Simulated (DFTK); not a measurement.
# AlN (P6_3mc) in DFTK: reference runs

Reference runs on AlN: the cell as given.

All numbers are computed with DFTK 0.8.2; they aren't measurements. Logs are shortened: lines on timing, memory, paths and dates and some standing lists are left out, and cuts for length are marked.

**What was measured.**

“Structural and optical properties of self-assembled AlN nanowires grown on SiO2/Si substrates by molecular beam epitaxy”, 2024, arxiv:2402.00216 quotes, for a bulk crystal of AlN at 0 K: band gap 6.0343 eV (an exciton energy, a little under the gap).

The results are compared with them further down.

**1. Starting point**

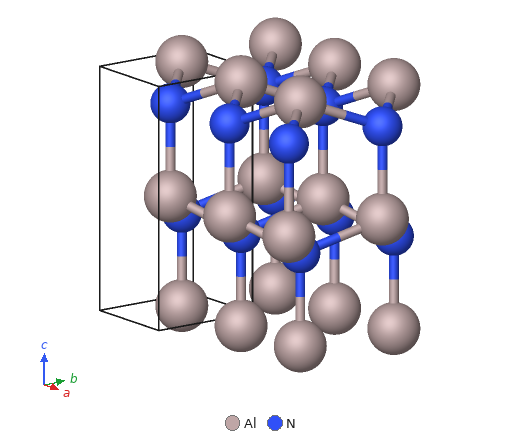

The structure, seen slightly off an axis (aluminium light grey, nitrogen blue).

**2. Single point, PBE**

File run.jl:

```julia
using DFTK
using PseudoPotentialData
using Unitful, UnitfulAtomic
using LinearAlgebra, Printf
include("save.jl")
disable_threading()

# lattice vectors are the columns
lattice = austrip(1u"Å") * [         3.113        -1.5565            0.0;
                      0.0    2.695937082            0.0;
                      0.0            0.0          4.981]
symbols   = [:Al, :Al, :N, :N]
positions = [[0.6666666667, 0.3333333333, 0.5],
             [0.3333333333, 0.6666666667, 0.0],
             [0.6666666667, 0.3333333333, 0.88],
             [0.3333333333, 0.6666666667, 0.38]]
pseudopotentials = PseudoFamily("dojo.nc.sr.pbe.v0_4_1.standard.upf")
elements = Dict(s => ElementPsp(s, pseudopotentials) for s in unique(symbols))
atoms    = [elements[s] for s in symbols]

build_model(lattice, positions; symmetries=true) =
    model_DFT(lattice, atoms, positions;
              functionals=PBE(),
              temperature=austrip(0.05u"eV"),
              smearing=Smearing.FermiDirac(),
              symmetries)
Ecut  = 42.0  # hartree
kgrid = [10, 10, 6]
tol   = 1e-6
to_GPa = ustrip(uconvert(u"GPa", 1u"hartree/bohr^3"))

model = build_model(lattice, positions)
basis = PlaneWaveBasis(model; Ecut, kgrid)
display(basis)
scfres = self_consistent_field(basis;
                               tol,
                               nbandsalg=AdaptiveBands(model; n_bands_converge=13))
display(scfres.energies)
@printf "Fermi level: %.6f eV\n" ustrip(auconvert(u"eV", something(scfres.εF, NaN)))
forces = compute_forces_cart(scfres)
println("Forces (eV/Å)")
for (s, f) in zip(symbols, forces)
    @printf "%-3s %12.6f %12.6f %12.6f\n" s ustrip.(auconvert.(u"eV/Å", f))...
end
stress = compute_stresses_cart(scfres)
println("Stress (GPa)")
display(round.(stress * to_GPa; digits=4))
println("Levels at the first k-point (eV): ", round.(ustrip.(auconvert.(u"eV", scfres.eigenvalues[1][1:scfres.n_bands_converge])); digits=4))
save_scf!(scfres; forces, stress)
```

Potentials or basis: dojo.nc.sr.pbe.v0_4_1.standard.upf (PBE).

On the command line:

```
julia --threads=1 run.jl  # save.jl only writes the numbers to a file and isn't shown; printed stress counts tension as positive; times include loading and compiling
```

The program printed:

```text
PlaneWaveBasis discretization:

    Ecut                 : 42.0 Ha
    fft_size             : (40, 40, 60), 96000 total points
    kgrid                : MonkhorstPack([10, 10, 6])
    num.   red. kpoints  : 600
    num. irred. kpoints  : 84

    Discretized Model(gga_x_pbe+gga_c_pbe, 3D):
        lattice (in Bohr)    : [5.88272   , -2.94136  , 0         ]
                               [0         , 5.09458   , 0         ]
                               [0         , 0         , 9.41273   ]
        unit cell volume     : 282.1 Bohr³

        atoms                : Al₂N₂
        pseudopot. family    : PseudoFamily("dojo.nc.sr.pbe.v0_4_1.standard.upf")

        num. electrons       : 16
        spin polarization    : none
        temperature          : 0.0018375 Ha
        smearing             : DFTK.Smearing.FermiDirac()

        terms                : Kinetic()
                               AtomicLocal()
                               AtomicNonlocal()
                               Ewald(nothing)
                               PspCorrection()
                               Hartree()
                               Xc(gga_x_pbe, gga_c_pbe)
                               Entropy()
n     Energy            log10(ΔE)   log10(Δρ)   Diag   Δtime
---   ---------------   ---------   ---------   ----   ------
  1   -25.34923491648                   -0.38    5.3    29.7s
  2   -25.51643272906       -0.78       -0.59    3.6    27.1s
  3   -25.58549342014       -1.16       -1.22    3.6    30.1s
  4   -25.58801234201       -2.60       -1.73    2.4    16.6s
  5   -25.58843825883       -3.37       -2.76    2.0    20.7s
  6   -25.58845033930       -4.92       -2.80    3.3    28.6s
  7   -25.58845202617       -5.77       -3.22    1.0    18.7s
  8   -25.58845229193       -6.58       -3.65    2.1    17.1s
  9   -25.58845234206       -7.30       -4.48    2.4    19.3s
 10   -25.58845234363       -8.80       -4.82    3.7    19.9s
 11   -25.58845234348   +   -9.82       -4.72    1.6    12.3s
 12   -25.58845234365       -9.76       -5.09    1.1    12.2s
 13   -25.58845234370      -10.28       -5.70    2.2    14.3s
 14   -25.58845234371      -11.27       -6.67    2.8    16.6s
Energy breakdown (in Ha):
    Kinetic             16.3767412
    AtomicLocal         -17.1238550
    AtomicNonlocal      -1.3426641
    Ewald               -21.7432241
    PspCorrection       1.0539482
    Hartree             5.6889445
    Xc                  -8.4983431
    Entropy             0.0000000

    total               -25.588452343709
Fermi level: 7.424261 eV
Forces (eV/Å)
Al     -0.000000     0.000000    -0.130485
Al      0.000000     0.000000    -0.130485
N      -0.000000    -0.000000     0.130501
N       0.000000    -0.000000     0.130501
Stress (GPa)
3×3 StaticArraysCore.SMatrix{3, 3, Float64, 9} with indices SOneTo(3)×SOneTo(3):
 -2.8178   0.0      0.0
  0.0     -2.8178  -0.0
 -0.0     -0.0     -4.46
Levels at the first k-point (eV): [-9.831, -7.6803, -0.6604, 4.4826, 4.4826, 5.1338, 5.1338, 5.3138, 9.5347, 11.9899, 15.9051, 16.5051, 16.5051]
```

Run time: 8.2 min. Hardware: 1 thread of Intel Xeon Platinum 8259CL at 2.50GHz (Skylake/Cascade Lake), shared host; peak memory 2.8 GiB.

What came out:

| Quantity | Value |
| --- | --- |
| Free energy | -696.2973 eV |
| Pressure | 3.4 GPa |
| Largest force | 0.131 eV/Å |
| Band gap on the k mesh | 4.22 eV, direct |

Forces in eV/Å, atoms in the order of the input:
```
Al   0.000  0.000 -0.130
Al   0.000  0.000 -0.130
N    0.000  0.000  0.131
N    0.000  0.000  0.131
```

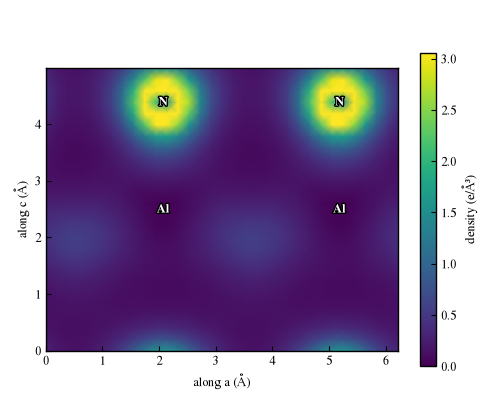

Electron density as the program wrote it (valence pseudo-density) in the ac plane at y = 0.333 (fractional), which holds Al and N.

**3. Comparison with measurements**

Step 2. Measured gap of AlN: 6.0343 eV (an exciton energy, a little under the gap; 0 K; quoted in “Structural and optical properties of self-assembled AlN nanowires grown on SiO2/Si substrates by molecular beam epitaxy”, 2024, arxiv:2402.00216). This calculation gives 4.22 eV (-1.81 eV). The value is that of PBE on a finite k mesh, which can miss the band edges, without temperature or zero-point motion. Semilocal functionals fall short of measured gaps as a rule.
